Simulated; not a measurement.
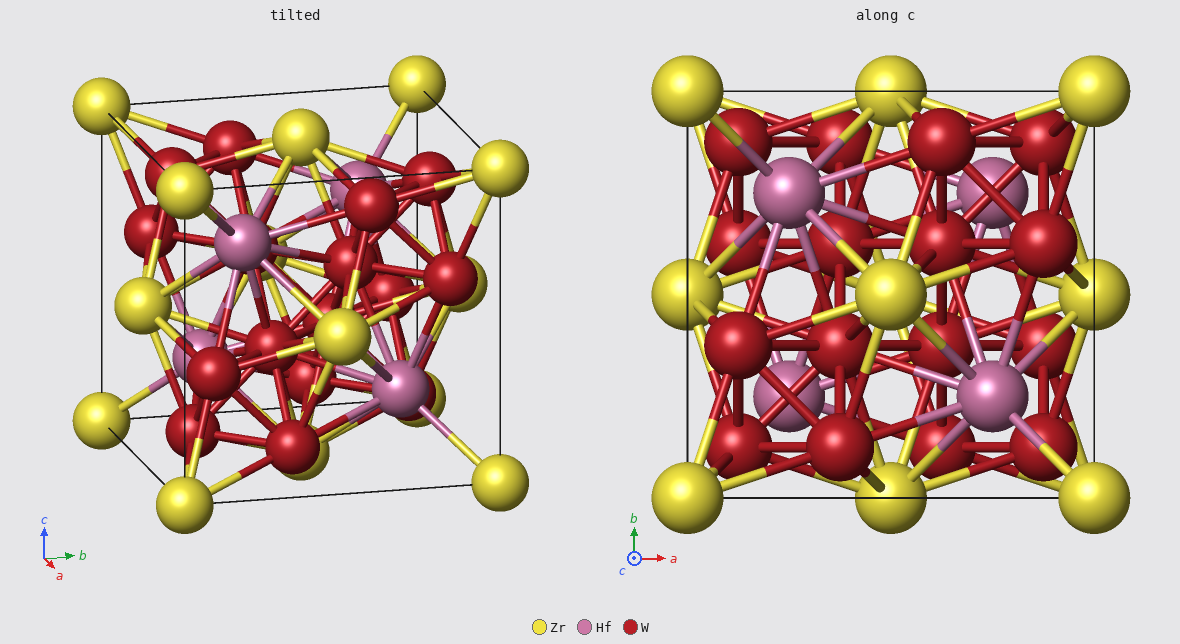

This ball-and-stick model is shown slightly off an axis and along the c axis. The wireframe shows the conventional unit cell. Cell: a = 7.64 Å, b = 7.64 Å, c = 7.64 Å, α = 90.00°, β = 90.00°, γ = 90.00°.

Provenance: a structure listed in the Materials Project. Earlier steps of the study may have refined or changed the cell and positions. It went into a calculation with the program.

### Summary of the structure:

This is HfZrW4. The lattice is face-centred cubic and the space group F-43m (No. 216). The cell comprises 4 formula units: 4 Hf, 4 Zr, 16 W. The coordination shell of Zr holds twelve W and four Hf (about 3.2 Å to W, 3.3 Å to Hf). The coordination shell of Hf holds twelve W and four Zr (about 3.2 Å to W, 3.3 Å to Zr). W is surrounded by six W, three Zr and three Hf (about 2.7 Å to W, 3.2 Å to Zr, 3.2 Å to Hf). The bonds build a three-dimensional framework.

Run with DFT r2SCAN, scalar-relativistic, plane waves, PAW and these settings: plane waves to 500 eV, k-points about 0.18 Å⁻¹ apart, Gaussian smearing of 0.1 eV, no spin polarisation.

### What does the calculation say: metal or gapped?

No gap: in this calculation bands cross the Fermi level.

### How are the electrons shared out in a Bader analysis?

Hf +1.53 e; Zr +1.55 e; W -0.77 e.

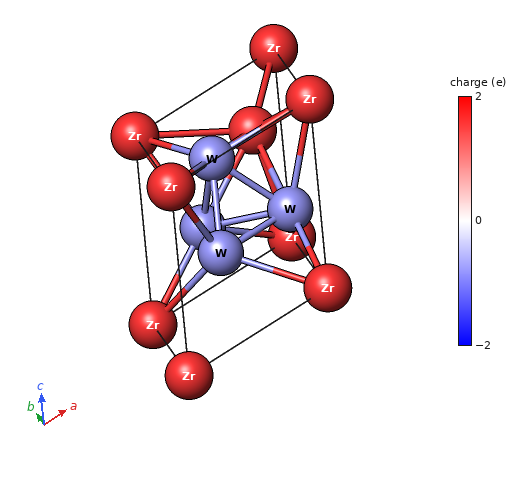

The atoms coloured by those charges. The run's cell of 6 atoms is drawn, so axes and origin can differ from the first picture.

### Does this geometry sit at a stationary point of the energy?

No. All forces vanish to within 0.01 eV/Å. The pressure is -2.5 GPa, so the cell would contract.

The r2SCAN single point behind this (6 atoms in its input) took 3.3 min (wall time) on one thread of Arm Neoverse V2. Command: `dft run input.yaml --threads 1 --pin off --max-ram 2560MiB --backend cpu --events-out ev --progress --plain --runs-dir out`. The host was shared with other jobs. The program was a development build.
